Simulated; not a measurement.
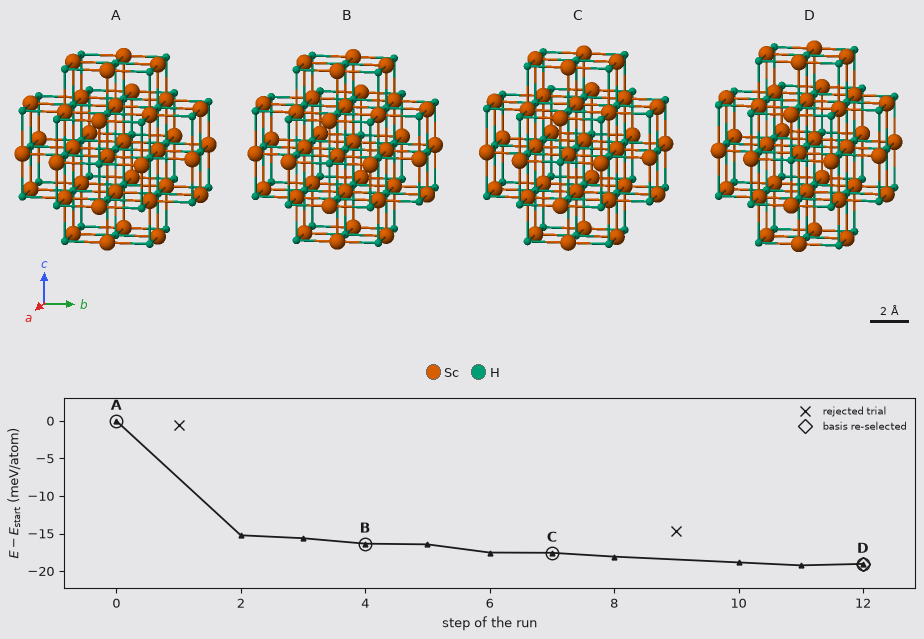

Frames of a relaxation of solid ScH (set up in I4/mmm) (coarse preliminary run), marked on the history of the run. The picture is a ball-and-stick view of the conventional cell (4 times the calculation's cell), seen slightly off an axis. Lengths and directions refer to the drawn axes.

Case: 1 H put on empty site 1 of 1 host cells, relaxed.

Method: DFT r2SCAN, scalar-relativistic, plane waves, PAW. Settings: plane-wave cutoff 500 eV; k-point mesh 8 × 8 × 8; occupations gaussian; smearing width 0.1 eV; no spin polarisation; cell and atoms relaxed; force threshold 0.0325 eV/Å; at most 70 steps.

> What happens along the run?

Over 9 accepted moves (12 points after the start) the energy falls by 19.0 meV per atom. All forces vanish by symmetry, so only the cell relaxes. The pressure goes from −5.09 to 0.03 GPa. The line search rejected the trial steps at points 1, 9 of the run, counted from 0. The SCF was repeated once at an unchanged geometry on a basis and grid sized afresh for the cell, which shifted the energy by 0.2 meV per atom at most. No atom moves by more than 0.005 Å relative to the cell. The drawn cell changes as follows: a = b 4.632 → 4.374 Å (−5.6 %), c 4.680 → 4.946 Å (+5.7 %); the volume changes by −5.8 %. Some distances before and after: Sc–Sc 3.275 → 3.093 Å, H–Sc 2.340 → 2.473 Å, H–Sc 2.316 → 2.187 Å, Sc–Sc 3.292 → 3.301 Å. The space group stays I4/mmm (No. 139). The run took 13 s on 2 threads of Arm Neoverse V2, with other jobs on the host, peak memory 0.37 GiB. Energy changes below include the shifts from bases selected anew. From step 0 to 4: volume −7.9 %, energy −16.3 meV per atom. From step 4 to 7: volume +1.5 %, energy −1.2 meV per atom. From step 7 to 12: volume +0.8 %, energy −1.5 meV per atom.

```json
{"step": "0", "E − E(0), meV/atom": "0.00", "pressure, GPa": "-5.09", "volume, Å³/atom": "12.552", "note": ""}
{"step": "1", "E − E(0), meV/atom": "-0.56", "pressure, GPa": "6.41", "volume, Å³/atom": "10.864", "note": "rejected"}
{"step": "2", "E − E(0), meV/atom": "-15.23", "pressure, GPa": "-0.44", "volume, Å³/atom": "11.743", "note": ""}
{"step": "3", "E − E(0), meV/atom": "-15.62", "pressure, GPa": "0.11", "volume, Å³/atom": "11.663", "note": ""}
{"step": "4", "E − E(0), meV/atom": "-16.34", "pressure, GPa": "0.95", "volume, Å³/atom": "11.562", "note": ""}
{"step": "5", "E − E(0), meV/atom": "-16.43", "pressure, GPa": "1.73", "volume, Å³/atom": "11.499", "note": ""}
{"step": "6", "E − E(0), meV/atom": "-17.53", "pressure, GPa": "0.24", "volume, Å³/atom": "11.698", "note": ""}
{"step": "7", "E − E(0), meV/atom": "-17.56", "pressure, GPa": "0.03", "volume, Å³/atom": "11.738", "note": ""}
{"step": "8", "E − E(0), meV/atom": "-18.07", "pressure, GPa": "-0.53", "volume, Å³/atom": "11.878", "note": ""}
{"step": "9", "E − E(0), meV/atom": "-14.70", "pressure, GPa": "-2.17", "volume, Å³/atom": "12.188", "note": "rejected"}
{"step": "10", "E − E(0), meV/atom": "-18.84", "pressure, GPa": "-0.38", "volume, Å³/atom": "11.872", "note": ""}
{"step": "11", "E − E(0), meV/atom": "-19.23", "pressure, GPa": "0.05", "volume, Å³/atom": "11.827", "note": ""}
{"step": "12", "E − E(0), meV/atom": "-19.03", "pressure, GPa": "0.03", "volume, Å³/atom": "11.827", "note": "same geometry, new basis"}
```
